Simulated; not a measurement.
# MgO (P-6m2): reference runs, part 2 of 2

The steps go on from the part before.

### Step 7. Single point, PBE, 10.02 Å³/atom

File input.yaml:

```yaml
crystal:
  lattice:
    - [2.9380209034, 0.0, 0.0]
    - [-1.4690104517, 2.5444007392, 0.0]
    - [0.0, 0.0, 2.67968]
  atoms:
    - { symbol: Mg, position: [0.0, 0.0, 0.0] }
    - { symbol: O, position: [0.3333333333, 0.6666666667, 0.5] }
hamiltonian:
  xc: pbe
  pseudopotentials: { kind: paw }
kpoints:
  mp_grid: { grid: [10, 10, 10] }
scf:
  occupations: { method: fermi_dirac, width: 0.05 }
output:
  forces: true
  stress: true
  eigenvalues: true
```

Run with:

```bash
dft run input.yaml --threads 2 --pin off --max-ram 5120MiB --backend cpu --events-out ev --progress --plain --runs-dir out
```

Wall time 1.6 s (2 threads of Arm Neoverse N1, shared host); peak memory 0.27 GiB.

The run converged. Its results:

* Free energy: -2493.4626 eV
* Pressure: 0.0 GPa
* Band gap on the k mesh: 3.03 eV, indirect (least direct gap 3.42 eV)

Caveat: the pressure holds a Pulay correction of +0.6 GPa for the finite cutoff.

### Step 8. Single point, PBE, 10.22 Å³/atom (volume scaled by 1.02)

Changes to input.yaml since step 7:

```diff
@@ -2,5 +2,5 @@
   lattice:
-    - [2.9380209034, 0.0, 0.0]
-    - [-1.4690104517, 2.5444007392, 0.0]
-    - [0.0, 0.0, 2.67968]
+    - [2.9574785625, 0.0, 0.0]
+    - [-1.4787392813, 2.5612515663, 0.0]
+    - [0.0, 0.0, 2.6974267424]
   atoms:
```

Run with:

```bash
dft run input.yaml --threads 2 --pin off --max-ram 5120MiB --backend cpu --events-out ev --progress --plain --runs-dir out
```

Wall time 1.7 s (2 threads of Arm Neoverse N1, shared host); peak memory 0.27 GiB.

The run converged. Its results:

* Free energy: -2493.4593 eV
* Pressure: -2.6 GPa
* Band gap on the k mesh: 2.88 eV, indirect (least direct gap 3.27 eV)

Caveat: the pressure holds a Pulay correction of +0.6 GPa for the finite cutoff.

### Step 9. Single point, PBE, 10.42 Å³/atom (volume scaled by 1.04)

Changes to input.yaml since step 8:

```diff
@@ -2,5 +2,5 @@
   lattice:
-    - [2.9574785625, 0.0, 0.0]
-    - [-1.4787392813, 2.5612515663, 0.0]
-    - [0.0, 0.0, 2.6974267424]
+    - [2.9766835069, 0.0, 0.0]
+    - [-1.4883417534, 2.577883536, 0.0]
+    - [0.0, 0.0, 2.7149429912]
   atoms:
```

Potentials or basis: built-in PAW.

Run with:

```bash
dft run input.yaml --threads 2 --pin off --max-ram 5120MiB --backend cpu --events-out ev --progress --plain --runs-dir out
```

Wall time 1.7 s (2 threads of Arm Neoverse N1, shared host); peak memory 0.27 GiB.

Results (log left out):

```
Free energy            : -2493.4496 eV
Pressure               : -5.0 GPa
Band gap on the k mesh : 2.74 eV, indirect (least direct gap 3.12 eV)
```

Caveat: the pressure holds a Pulay correction of +0.6 GPa for the finite cutoff.

### Step 10. Single point, PBE, 10.62 Å³/atom (volume scaled by 1.06)

Changes to input.yaml since step 9:

```diff
@@ -2,5 +2,5 @@
   lattice:
-    - [2.9766835069, 0.0, 0.0]
-    - [-1.4883417534, 2.577883536, 0.0]
-    - [0.0, 0.0, 2.7149429912]
+    - [2.9956437857, 0.0, 0.0]
+    - [-1.4978218928, 2.5943036191, 0.0]
+    - [0.0, 0.0, 2.732236088]
   atoms:
@@ -19 +19,5 @@
   eigenvalues: true
+  write_density: true
+  write_potential: true
+  elf: true
+  volumetric_format: npy
```

Potentials or basis: built-in PAW.

Run with:

```bash
dft run input.yaml --threads 2 --pin off --max-ram 5120MiB --backend cpu --events-out ev --progress --plain --runs-dir out
```

The program printed:

```text
Warning: RAYON_NUM_THREADS=2 ignored (pool sized by the plan → 2); use --threads N
Engine: dft, aarch64-unknown-linux-gnu
Pseudopotentials: kind: paw
Pseudopotential: Mg, paw, valence charge 10, recommended cutoff 420 eV (normal), Mg.paw
Pseudopotential: O, paw, valence charge 6, recommended cutoff 420 eV (normal), O.paw
Functional definition: PBE
  parameter kappa = 0.804
  parameter beta = 0.06672455060314922
  exchange = pbe_x(kappa = kappa, mu = beta*pi^2/3)
  correlation = pbe_c(beta = beta)
Crystal: 2 atoms, lattice volume = 21.234 Å³
Basis set: ecut = 420 eV, 405 PW (Γ), exchange–correlation on 48×48×40 points (8 copies of the dense FFT grid, shifted against one another)
Bands: 12, of which v1, the nominal top of the filled ones, is band 8 counted from 1 (7 counted from 0)
Symmetry: 12 space group operations
Space group: P-6m2 (ITA 187), of the structure as read, at distance tolerance 2.8e-5 Å
k-points: 84 of 1000 (time reversal used)
Non-local potential: Mg, projectors of the file, l = 0: 3, l = 1: 2, l = 2: 1
Non-local potential: O, projectors of the file, l = 0: 2, l = 1: 2, l = 2: 1
PAW form: soft (Blöchl's): semilocal exchange-correlation on the pseudo side does not see the compensation charge
PAW one-centre angular grid: Mg, 110 points (default); XC on 64 Gauss nodes
PAW one-centre angular grid: O, 110 points (default); XC on 64 Gauss nodes
Initial density: superposition of atomic densities (neutral atoms: chi_scale 0, normalization atom), corrected by the library's trained network
Initial wavefunctions: pseudopotential atomic-orbital guess
Functional: x = pbe(κ = 0.804, μ = 0.2195149727645171), c = pbe(β = 0.06672455060314922)
SCF iter   1: F=—  HF=-2493.434278 eV  |F-HF|=—  |Δ(HF+E_count)|=         —  Δρ=2.03e-3  dr2=7.87e-4  ethr=1.77e-3  ⟨swp⟩=5.7  Hψ=5985  notcnv=0
preconditioner: auto → none  [insulator: Δε(μ)=2.574 eV  Ē_g=17.003 eV  σ=0.050 eV  W_gap=1.00  n_scr=8 (ndim 8)  ℏωp=22.8 eV  f_vac=0.000  D(μ)=0.00/eV (n_scr^D=0)  ε∞_Penn≈2.8]
SCF iter   2: F=—  HF=-2493.434231 eV  |F-HF|=—  |Δ(HF+E_count)|=   4.69e-5  Δρ=9.10e-4  dr2=1.60e-4  ethr=4.92e-6  ⟨swp⟩=2.6  Hψ=2365  notcnv=0
SCF iter   3: F=—  HF=-2493.434313 eV  |F-HF|=—  |Δ(HF+E_count)|=   8.22e-5  Δρ=2.24e-4  dr2=4.99e-6  ethr=1.00e-6  ⟨swp⟩=2.0  Hψ=1262  notcnv=0
SCF iter   4: F=—  HF=-2493.434294 eV  |F-HF|=—  |Δ(HF+E_count)|=   1.89e-5  Δρ=5.61e-5  dr2=2.58e-7  ethr=3.12e-8  ⟨swp⟩=2.0  Hψ=1550  notcnv=0
iter 5 did not close the SCF: its close was put off for the readings that it lacked (scf_convergence_deferred on its scf_iter line)
SCF iter   5: F=-2493.434295 eV  HF=-2493.434295 eV  |F-HF|=4.98e-9  |Δ(HF+E_count)|=   7.56e-7  Δρ=8.79e-6  dr2=7.64e-9  ethr=1.61e-9  ⟨swp⟩=2.4  Hψ=1457  notcnv=0
SCF iter   6: F=-2493.434295 eV  HF=-2493.434295 eV  |F-HF|=2.26e-10  |Δ(HF+E_count)|=   9.31e-9  Δρ=1.30e-6  dr2=2.79e-10  ethr=4.77e-11  ⟨swp⟩=5.0  Hψ=5266  notcnv=0
SCF 1 converged in 6 iterations: F = -2493.434295 eV  dr2 = 2.79e-10
SCF converged after 6 iterations
Free energy (F): -2493.434295 eV
Harris-Foulkes:  -2493.434295 eV  (|F-HF|=2.26e-10)
Internal energy: -2493.434295 eV  (E = F + TS)
E sigma→0 (E₀):  -2493.434295 eV
Fermi energy:    8.612584 eV
--- Per-component energies (eV) ---
  E_band       = -317.650115
  E_kinetic    = 252.782354
  E_local      = -1695.257611  (includes V_loc(G=0)·N_el)
  E_nonlocal   = 142.738285
  E_hartree    = 589.466193
  E_xc         = -104.280424
  E_vxc        = -133.557539  (∫ρ·V_xc dr)
  E_paw        = -450.207499  (= ΣΔE_a)
  E_vpaw       = -63.290031  (= ΣTr[D̂ρ^β])
  E_aug_tail   = 0.002416  (compensation charges beyond the density's cutoff)
  E_ewald      = -1228.678009
  E_smearing   = -0.000000  (= −TS)
  E_closure    = -0.000000  (closes the sum)
  Σ components = -2493.434295   (vs F -2493.434295, Δ=0.00e0)
--- Forces (eV/Å), atoms counted from 1 ---
  atom   1  Mg     0.00000000    -0.00000000     0.00000000
  atom   2  O     -0.00000000     0.00000000     0.00000000
  max |Σ_I F_I| component: 4.86e-17 eV/Å
--- Stress (GPa, compression-positive) ---
       -6.581171       0.000000       0.000000
        0.000000      -6.581171       0.000000
       -0.000000       0.000000      -8.298796
  P = ⅓ Tr σ = -7.1537 GPa (-71.537 kbar)
--- Band table (eV; the first three rows and the last of 84) ---
  k-point 0: bands = ["-66.2955", "-33.0379", "-33.0379", "-32.9824", "-9.9010", "6.6739", "6.6739", "6.8460", "9.8319", "18.9094", "22.3318", "22.3318"]
  k-point 1: bands = ["-66.2947", "-33.0371", "-33.0371", "-32.9915", "-9.8192", "6.1053", "6.7165", "6.7165", "10.4355", "18.9471", "22.4639", "22.4639"]
  k-point 2: bands = ["-66.2926", "-33.0349", "-33.0349", "-33.0151", "-9.5950", "4.7307", "6.8306", "6.8306", "11.5331", "18.7653", "22.8528", "22.8528"]
  k-point 83: bands = ["-66.2818", "-33.0684", "-33.0624", "-33.0585", "-8.2356", "3.9114", "4.6897", "5.2472", "13.4269", "17.3826", "19.9617", "21.3800"]
```

v_z.tsv:

```text
# z_ang	v_es[eV]	v_tot[eV]
# format = dft-planar-average/11
# xc	pbe
# density_cutoff_ev	1680
# datasets	Mg=:simpson_from_first_knot:soft	O=:simpson_from_first_knot:soft
# lattice	2.995643786	-0.000000000	0.000000000
# lattice	-1.497821893	2.594303619	0.000000000
# lattice	0.000000000	0.000000000	2.732236088
# sites	2
# site	12	0.000000000	-0.000000000	0.000000000
# site	8	0.000000000	1.729535746	1.366118044
0.000000	-4.563789e0	-1.374331e1
0.136612	-3.758105e0	-1.281792e1
0.273224	-1.543654e0	-1.059982e1
0.409835	1.404924e0	-7.767603e0
0.546447	4.313032e0	-4.988374e0
0.683059	6.199761e0	-3.431367e0
[... 12 lines left out ...]
2.459012	-1.543654e0	-1.059982e1
2.595624	-3.758105e0	-1.281792e1
```

Run time: 2.4 s. Hardware: 2 threads of Arm Neoverse N1, shared host; peak memory 0.28 GiB.

What came out:

```
Free energy            : -2493.4343 eV
Pressure               : -7.2 GPa
Band gap on the k mesh : 2.61 eV, indirect (least direct gap 2.99 eV)
```

Caveat: the pressure holds a Pulay correction of +0.6 GPa for the finite cutoff.

### Step 11. Equation of state, PBE

This step only gathers the single runs of the series.

Results:

```
Equilibrium volume                        : 10.01 Å³/atom
Bulk modulus at fixed shape and positions : 138 GPa
Pressure derivative of the bulk modulus   : 4.1
```

Energy against volume, from the lowest point:
| volume (Å³/atom) | energy (meV/atom) |
| --- | --- |
| 9.415 | 17.12 |
| 9.615 | 7.29 |
| 9.816 | 1.73 |
| 10.016 | 0.00 |
| 10.216 | 1.68 |
| 10.417 | 6.50 |
| 10.617 | 14.16 |

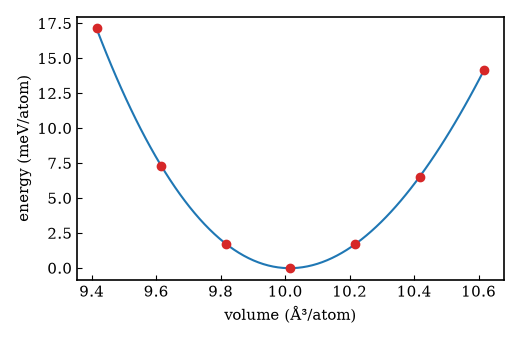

Energy against volume with the fitted curve.

Caveat: the cell was scaled at fixed shape and fractional positions, which overstates the stiffness of a crystal with free parameters, most of all of layers and chains.

### Step 12. Overview

| task | cell | gap on the mesh (eV) | pressure (GPa) |
| --- | --- | --- | --- |
| single point | as given | 3.03 | 0.0 |
| single point | atoms moved at random, drawn with an rms of 0.05 Å | 3.02 | 0.0 |
| equation of state | as given | - | - |

Alike in all rows: level PBE; potentials or basis built-in PAW; no spin polarisation; k mesh 10 × 10 × 10; cutoff (eV) 420; smearing fermi-dirac 0.05 eV.

Caveats: the cell was scaled at fixed shape and fractional positions, which overstates the stiffness of a crystal with free parameters, most of all of layers and chains (some runs).

Absolute energies hang on the potentials; compare differences alone.
